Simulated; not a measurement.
Consider Mg (slab).

```
Mg
1.0
    19.18604    0.00000    0.00000
     0.00000    3.19767    0.00000
     0.00000    0.00000   21.04439
Mg
24
Direct
  0.00000 0.00000 0.07128
  0.08333 0.50000 0.17872
  0.16667 0.00000 0.07128
  0.25000 0.50000 0.17872
  0.33333 0.00000 0.07128
  0.41667 0.50000 0.17872
  0.50000 0.00000 0.07128
  0.58333 0.50000 0.17872
  0.66667 0.00000 0.07128
  0.75000 0.50000 0.17872
  0.83333 0.00000 0.07128
  0.91667 0.50000 0.17872
  0.00000 0.00000 0.28547
  0.08333 0.50000 0.39130
  0.16667 0.00000 0.28547
  0.25000 0.50000 0.39130
  0.33333 0.00000 0.28547
  0.41667 0.50000 0.39130
  0.50000 0.00000 0.28547
  0.58333 0.50000 0.39130
  0.66667 0.00000 0.28547
  0.75000 0.50000 0.39130
  0.83333 0.00000 0.28547
  0.91667 0.50000 0.39130
```

All numbers below come from an electronic-structure code, DFT PBE, scalar-relativistic, plane waves, PAW.

Q: Predict the valence pseudo-density and electron localisation function between the atoms.

A: Mg–Mg (3.20 Å): ρ at the midpoint is about 0.1 e/Å³; the ELF peaks at about 0.70 between the atoms.

Q: Does the calculation make it a metal, or give it a gap?

A: It has no gap at the Fermi level at this level of theory.

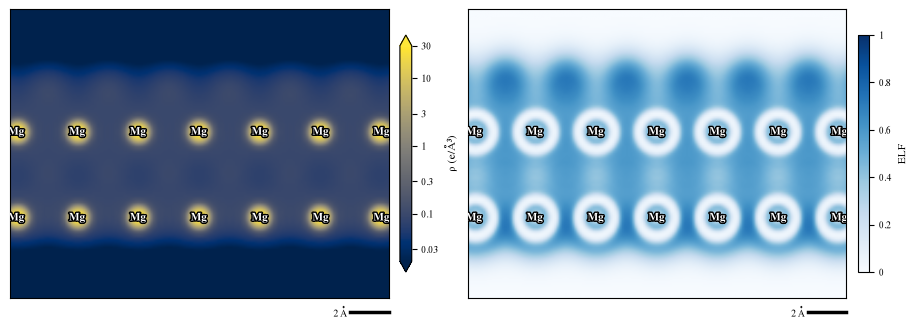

Computed valence pseudo-density and electron localisation function on the (010) plane of the calculation cell, a cut from vacuum to vacuum, in this order. 

The density is the valence pseudo-density of a PAW calculation; it isn't the true density close to the nuclei.

The PBE relaxation behind this (24 atoms in its input) took 3.2 min (wall time) on 4 threads of Arm Neoverse V1, with a peak memory of 4 GiB. Command: `dft run input.yaml --threads 4 --pin off --max-ram 9216MiB --backend cpu --events-out ev --progress --plain --runs-dir out`. The host was shared with other jobs. The program was a development build.
